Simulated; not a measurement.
Consider NiBi.

Space group P6_3/mmc; the calculation finds a residual pressure of about 3 GPa at this fixed cell; computed without spin polarisation. Spin-orbit coupling, left out here, splits and shifts the levels of such heavy elements, by tenths of an eV up to several eV. The cell comes from a database of computed structures, not from a measurement.

```cif
data_structure
_symmetry_space_group_name_H-M 'P 1'
_symmetry_Int_Tables_number 1
_cell_length_a 4.1179
_cell_length_b 4.1179
_cell_length_c 5.2438
_cell_angle_alpha 90.000
_cell_angle_beta 90.000
_cell_angle_gamma 120.000
_cell_volume 77.01
loop_
_atom_site_label
_atom_site_type_symbol
_atom_site_fract_x
_atom_site_fract_y
_atom_site_fract_z
_atom_site_occupancy
Ni1 Ni 0.00000 0.00000 0.50000 1
Ni2 Ni 0.00000 0.00000 0.00000 1
Bi1 Bi 0.33333 0.66667 0.25000 1
Bi2 Bi 0.66667 0.33333 0.75000 1
```

All numbers below come from an electronic-structure code, DFT PBE, scalar-relativistic, plane waves, PAW.

> What makes up the frontier states of this crystal?

The calculation finds no gap at the Fermi level.
The states at the Fermi level: Ni 3d (60 %) and Bi 6p (35 %) by Löwdin projection on a minimal orbital set; in space Ni about 70 % and Bi about 30 %.

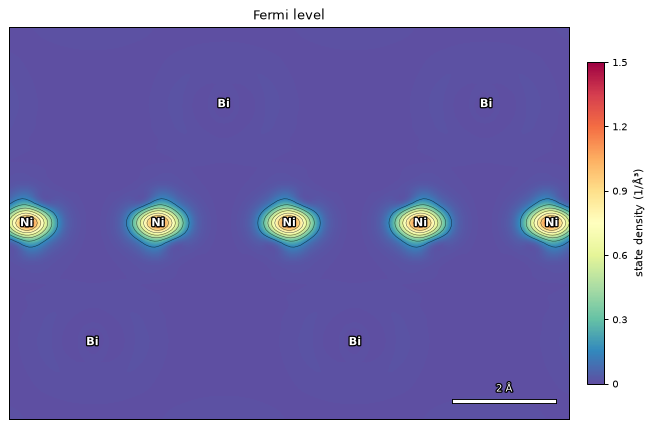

Computed densities of these states (window −0.25 to +0.25 eV about the Fermi level) on the (110) plane of the conventional cell.

In a PAW calculation such maps are meaningful between the atoms, not at the nuclei.

Run time: 21 s on 1 thread of Arm Neoverse N1 (shared host), peak memory 0.42 GiB.
